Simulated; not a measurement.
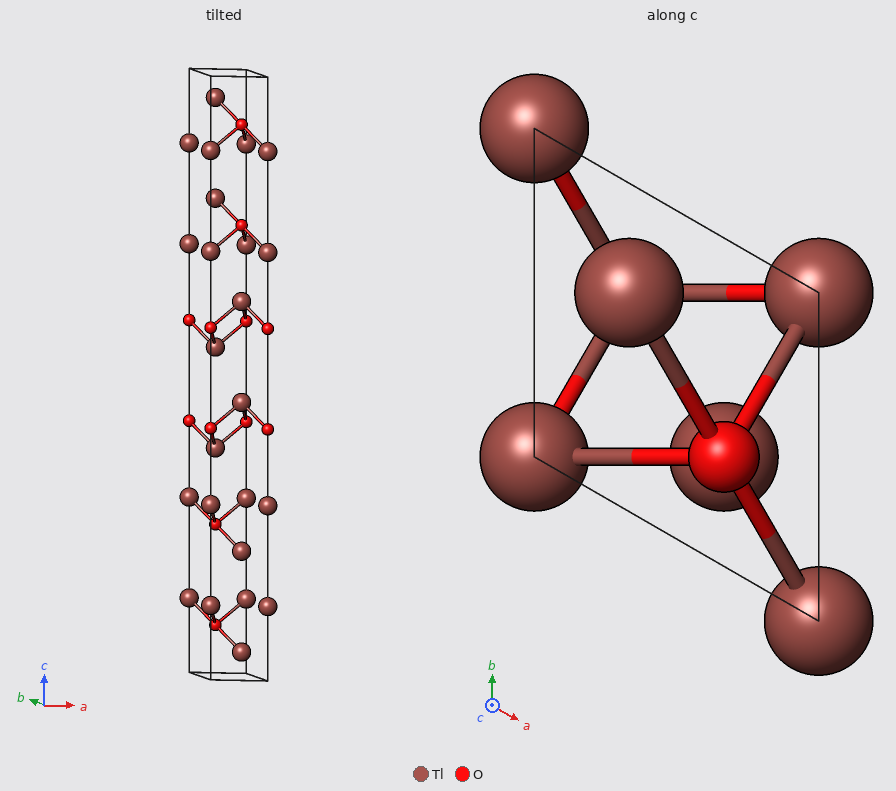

The image is a ball-and-stick drawing of a crystal, viewed slightly off an axis and along the c axis. Atoms at the boundary of the conventional unit cell (the box) are drawn once for each face, edge or corner they touch.

Tl$_{2}$O, space group R-3m (No. 166), a = 3.570 Å, b = 3.570 Å, c = 37.734 Å, α = 90.00°, β = 90.00°, γ = 120.00°. It goes back to a structure as deposited in the Crystallography Open Database. Earlier steps of the study, as a rule a relaxation of our own, may have changed the cell and positions, so they can lie some per cent off the listed ones. It was run through an electronic-structure code as a DFT input.

This one geometry was computed with an electronic-structure code (DFT, plane waves, PAW) at three levels of theory: PBE+D3(BJ), r2SCAN and LDA.

Question: Which level gives the highest pressure at this volume, and what does that say about its equilibrium volume?

Answer: Highest: PBE+D3(BJ) (0.0 GPa) and r2SCAN (-0.5 GPa), which points to the largest equilibrium volume. Lowest, with the smallest volume: LDA (-4.1 GPa). Levels within 0.5 GPa of each other can't be told apart.

Question: How does the band gap change with the level of theory?

Answer: LDA: a gap of 0.35 eV, indirect; PBE+D3(BJ): a gap of 0.41 eV, indirect; r2SCAN: a gap of 0.71 eV, indirect.

Question: Collect the results in a table.

Answer:
| level | cutoff (eV) | k-mesh of the run's cell | gap (eV) | pressure (GPa) |
| --- | --- | --- | --- | --- |
| PBE+D3(BJ) | 420 | 12×12×12 | 0.41 | 0.0 |
| r2SCAN | 500 | 12×12×12 | 0.71 | -0.5 |
| LDA | 420 | 12×12×12 | 0.35 | -4.1 |

Gaps are taken on the k-mesh, the band path or extra points of each run.

Wall time of the runs with 6 atoms in the input: LDA single point, 5.2 min; PBE+D3(BJ) single point, 5.4 min; r2SCAN single point, 8.5 min. They ran on one thread of Arm Neoverse V1. Launch command: `dft run input.yaml --threads 1 --pin off --max-ram 2560MiB --backend cpu --events-out ev --progress --plain --runs-dir out`. The times give a sense of scale, and aren't a controlled comparison. The hosts were shared, and the program was a development build.
